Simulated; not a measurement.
System: WSe₂, space group P6_3/mmc (No. 194).

Starting cell:
```
CELL_PARAMETERS angstrom
3.27903 0.00000 0.00000
-1.63951 2.83972 0.00000
0.00000 0.00000 12.78861
ATOMIC_POSITIONS crystal
W 0.33333 0.66667 0.25000
W 0.66667 0.33333 0.75000
Se 0.33333 0.66667 0.61829
Se 0.66667 0.33333 0.11829
Se 0.33333 0.66667 0.88171
Se 0.66667 0.33333 0.38171
```

Calculation: one atom of a crystal moved over a plane, all else fixed, by plane-wave density functional theory with PAW datasets, free energies less that of the undisturbed cell. Level: PBE with D3(BJ), no spin polarisation.

wave cutoff 420 eV; k mesh 12×12×2; occupations Gaussian; smearing width 0.05 eV; k shift (0, 0, 0) (mesh steps); start relaxed; moved atom 1; direction 1 (0, 1, 0) (Cartesian unit vector); direction 2 (0, 0, 1) (Cartesian unit vector).

Predict the map of the energy change over displacement d2 and displacement d1. The grid: displacement d2 −0.2, −0.1, 0, 0.1, 0.2 Å; displacement d1 −0.2, −0.1, 0, 0.1, 0.2 Å.

At the origin the energy is lower than all eight neighbouring grid points, so a minimum lies at or close to the given structure. The energy change is least, 0.0000 eV/cell, at displacement d2 of 0 Å and displacement d1 of 0 Å, and largest, 0.9915 eV/cell, at displacement d2 of −0.2 Å and displacement d1 of 0.2 Å (and at equivalent points). Near the origin the softest direction lies along displacement d1; the curvature across the valley is 1.6 times that along it.

Energy change (eV/cell); rows displacement d1 (Å), columns displacement d2 (Å):
```tsv
	-0.2	-0.1	0	0.1	0.2
-0.2	0.9460	0.4994	0.3500	0.4994	0.9460
-0.1	0.6699	0.2357	0.0903	0.2357	0.6699
0	0.5728	0.1438	0.0000	0.1438	0.5728
0.1	0.6755	0.2399	0.0941	0.2399	0.6755
0.2	0.9915	0.5335	0.3804	0.5335	0.9915
```

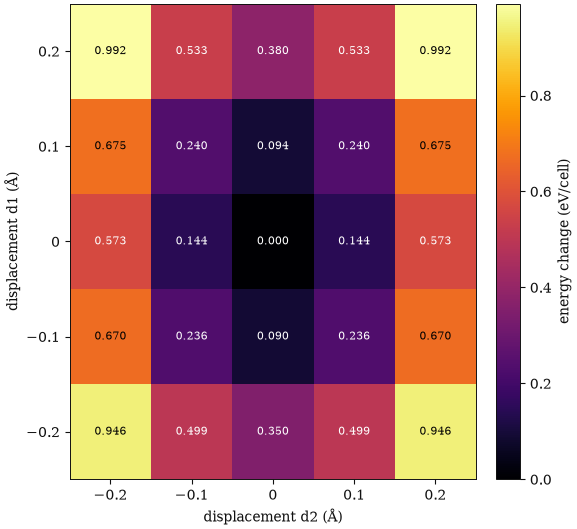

Time and hardware: 15 of the runs behind this (PBE+D3(BJ) single point; inputs of 6 atoms) took 10 to 37 s of wall time each (median 24 s), on 2 threads of Intel Xeon at 2.7 GHz. Launch command: `dft run input.yaml --threads 2 --pin off --max-ram 5120MiB --backend cpu --events-out ev --progress --plain --runs-dir out`. The hosts were shared, and the program was a development build.
